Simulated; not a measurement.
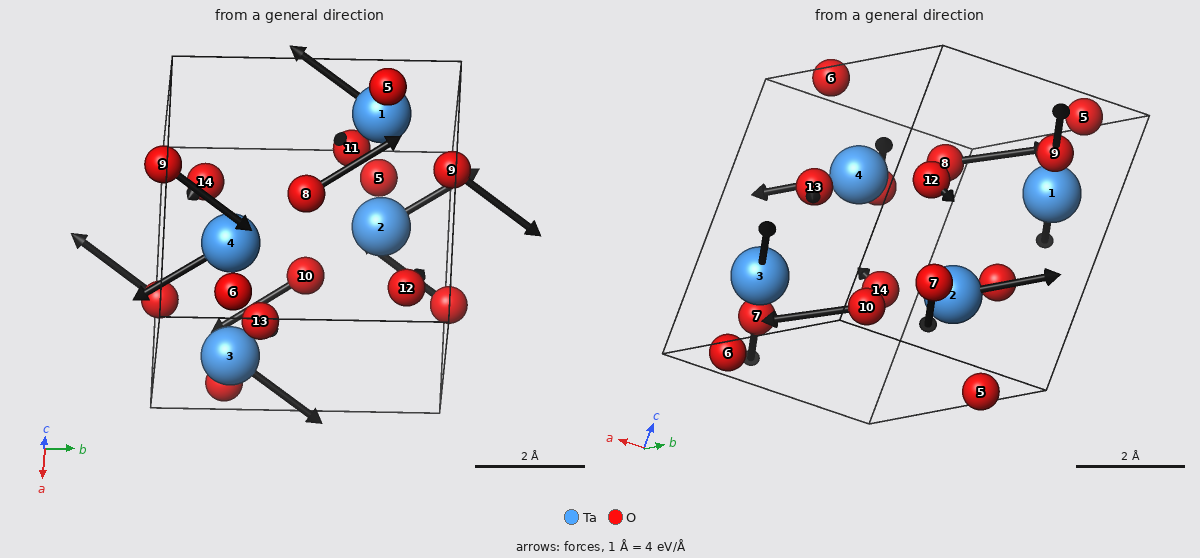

We look at a spheres-only model of the crystal from two general directions. The cell (the run's own, in a reduced setting) is outlined; an atom on or near a face, edge or corner is repeated at each equivalent position. The arrows are the computed forces on the atoms.

System: Ta$_{2}$O$_{5}$. The calculation used DFT, PAW plane waves, r2SCAN, with a basis cut at 500 eV, k-points about 0.29 Å⁻¹ apart, Fermi-Dirac smearing of 0.1 eV, no spin polarisation.

Could this be the end point of a relaxation?

Answer. No. The atoms still feel forces of up to about 6.9 eV/Å, far above a usual threshold of 0.01 to 0.03 eV/Å.

About the cell: it is a measured structure from the Crystallography Open Database, and it is unrelaxed. A calculation with the program used it as input.

The run behind this (14 atoms in its input) took 4.8 min of wall time on one thread (processor not recorded). The program was a development build.
